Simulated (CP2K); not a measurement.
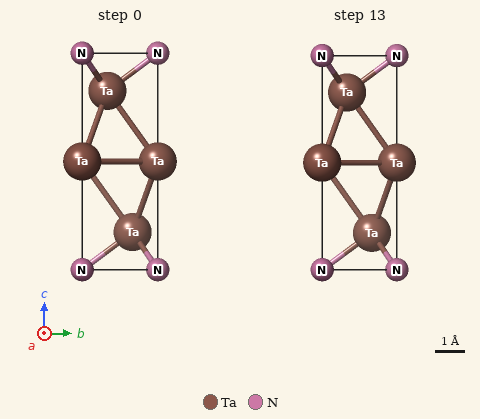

The structure of crystalline Ta3N (set up in P-3m1) before (left) and after (right) a relaxation, at one scale.

A ball-and-stick model of the cell of the calculation, seen along the a axis.

The run lets cell and atoms move.

All numbers below come from Kohn-Sham DFT of a periodic cell, PBEsol, GTH-PBE with UZH-TZVP basis (CP2K 2026.2).

Input file:
```
&GLOBAL
  PROJECT ta3n_vcrelax
  RUN_TYPE CELL_OPT
  PRINT_LEVEL LOW
&END GLOBAL
&FORCE_EVAL
  METHOD QS
  STRESS_TENSOR ANALYTICAL
  &DFT
    BASIS_SET_FILE_NAME BASIS_MOLOPT_UZH
    POTENTIAL_FILE_NAME POTENTIAL_UZH
    &MGRID
      CUTOFF 450
      REL_CUTOFF 60
      NGRIDS 4
    &END MGRID
    &QS
      METHOD GPW
      EPS_DEFAULT 1.0E-10
      EXTRAPOLATION USE_PREV_P
    &END QS
    &KPOINTS
      SCHEME MONKHORST-PACK 8 8 3
      GAMMA_CENTERED T
    &END KPOINTS
    &SCF
      SCF_GUESS ATOMIC
      EPS_SCF 1.0E-6
      MAX_SCF 100
      ADDED_MOS 23
      CHOLESKY OFF
      EPS_EIGVAL 1.0E-7
      &DIAGONALIZATION ON
        ALGORITHM STANDARD
      &END DIAGONALIZATION
      &MIXING ON
        METHOD BROYDEN_MIXING
        ALPHA 0.4
        BETA 1.5
        NBUFFER 8
      &END MIXING
      &SMEAR ON
        METHOD FERMI_DIRAC
        ELECTRONIC_TEMPERATURE [K] 300.557
      &END SMEAR
    &END SCF
    &XC
      &XC_FUNCTIONAL
        &GGA_X_PBE_SOL
        &END GGA_X_PBE_SOL
        &GGA_C_PBE_SOL
        &END GGA_C_PBE_SOL
      &END XC_FUNCTIONAL
    &END XC
    &PRINT
      &KPOINTS ON
      &END KPOINTS
      &MULLIKEN ON
        &EACH
          CELL_OPT 0
        &END EACH
        ADD_LAST NUMERIC
      &END MULLIKEN
      &MO ON
        ENERGIES T
        OCCUPATION_NUMBERS T
        &EACH
          QS_SCF 0
          CELL_OPT 0
        &END EACH
        ADD_LAST NUMERIC
      &END MO
      &LOWDIN ON
        &EACH
          CELL_OPT 0
        &END EACH
        ADD_LAST NUMERIC
      &END LOWDIN
      &HIRSHFELD ON
        SHAPE_FUNCTION DENSITY
        &EACH
          CELL_OPT 0
        &END EACH
        ADD_LAST NUMERIC
      &END HIRSHFELD
    &END PRINT
  &END DFT
  &SUBSYS
    &CELL
      A 3.0322239879 0.0000000000 0.0000000000
      B -1.5161119940 2.6259830035 0.0000000000
      C 0.0000000000 0.0000000000 7.5241370000
      PERIODIC XYZ
    &END CELL
    &COORD
      SCALED
      Ta  0.6666666667 0.3333333333 0.8260700000
      Ta  0.3333333333 0.6666666667 0.1739300000
      Ta  0.0000000000 0.0000000000 0.5000000000
      N   0.0000000000 0.0000000000 0.0000000000
    &END COORD
    &KIND Ta
      BASIS_SET TZVP-MOLOPT-PBE-GTH-q13
      POTENTIAL GTH-PBE-q13
    &END KIND
    &KIND N
      BASIS_SET TZVP-MOLOPT-PBE-GTH-q5
      POTENTIAL GTH-PBE-q5
    &END KIND
    &PRINT
      &ATOMIC_COORDINATES ON
      &END ATOMIC_COORDINATES
      &CELL ON
      &END CELL
    &END PRINT
  &END SUBSYS
  &PRINT
    &FORCES ON
    &END FORCES
    &STRESS_TENSOR ON
    &END STRESS_TENSOR
  &END PRINT
&END FORCE_EVAL
&MOTION
  &CELL_OPT
    OPTIMIZER BFGS
    MAX_ITER 40
    MAX_FORCE [eV*angstrom^-1] 0.03
    RMS_FORCE [eV*angstrom^-1] 0.03
    MAX_DR 1.0E-2
    RMS_DR 1.0E-2
    EXTERNAL_PRESSURE [bar] 0.0
    PRESSURE_TOLERANCE [bar] 500
    KEEP_SPACE_GROUP T
  &END CELL_OPT
  &PRINT
    &TRAJECTORY ON
    &END TRAJECTORY
    &CELL ON
    &END CELL
    &FORCES ON
    &END FORCES
    &STRESS ON
    &END STRESS
    &RESTART OFF
    &END RESTART
    &RESTART_HISTORY OFF
    &END RESTART_HISTORY
  &END PRINT
&END MOTION
```

Run as
```bash
OMP_NUM_THREADS=1 mpirun -n 3 cp2k.psmp -i ta3n_vcrelax.inp -o ta3n_vcrelax.out
```

**Describe what moved and what it gained.**

The largest moves relative to the cell, 0.013 Å, are those of Ta atoms. N stays in place. Cell: a = b 3.032 → 3.004 Å (−0.9 %), c 7.524 → 7.441 Å (−1.1 %), γ 120.0° → 120.3°. Volume −3.2 %. Near-neighbour distances that change, for instance: Ta–Ta 3.149 → 3.091 Å, Ta–Ta 3.032 → 2.990 Å, N–Ta 2.186 → 2.152 Å. Within 0.06 Å the space group is P-3m1 at the start and P-3m1 at the end; at a tighter tolerance it can be lower. After 13 geometry steps the energy has fallen by 60.3 meV per cell of the calculation. The largest force component goes from 0.49 to 0.018 eV/Å.

Timing: the PBEsol cell relaxation behind this (4 atoms in its input) needed 12 min (wall time) on 3 MPI ranks of Arm Neoverse V2. The host was shared with other jobs, which can slow a run.
